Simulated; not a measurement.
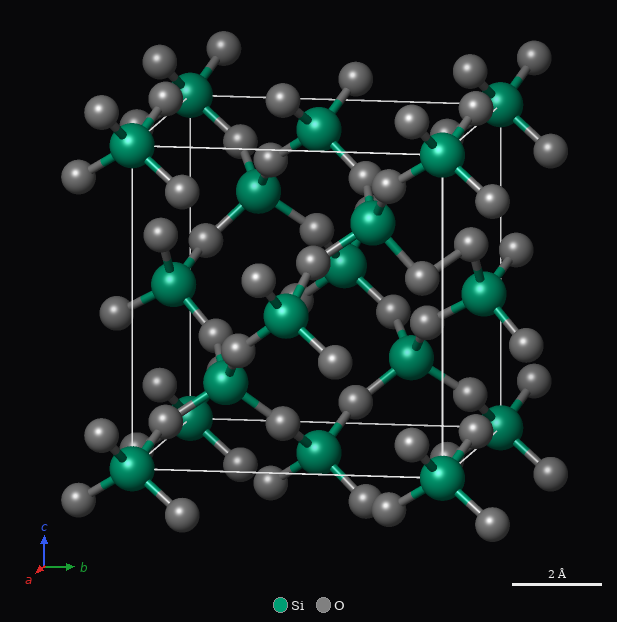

The image is a ball-and-stick drawing of a crystal, viewed slightly off an axis. Thin lines show the simulation cell, with boundary atoms drawn in all their periodic places. Some atoms of the next cells are drawn as well. Cell: a = 7.108 Å, b = 7.108 Å, c = 7.372 Å, α = 90.00°, β = 90.00°, γ = 90.00°.

- Formula: Si8O17.
- All rotations and mirrors are lost; the group is P1.
- Counting shared atoms by their share gives 8 Si, 17 O, or 25 atoms.

The cell started as a structure listed in the Materials Project, repeated into a supercell with a point defect put in. Later steps of the study changed the cell or its atoms. It was run through an electronic-structure code as a DFT input.

Run time: the PBE path search behind this (25 atoms in its input) took 35 min of wall time on 4 threads of Arm Neoverse V1, with a peak memory of 1.7 GiB. The host was shared with other jobs. The program was a development build.
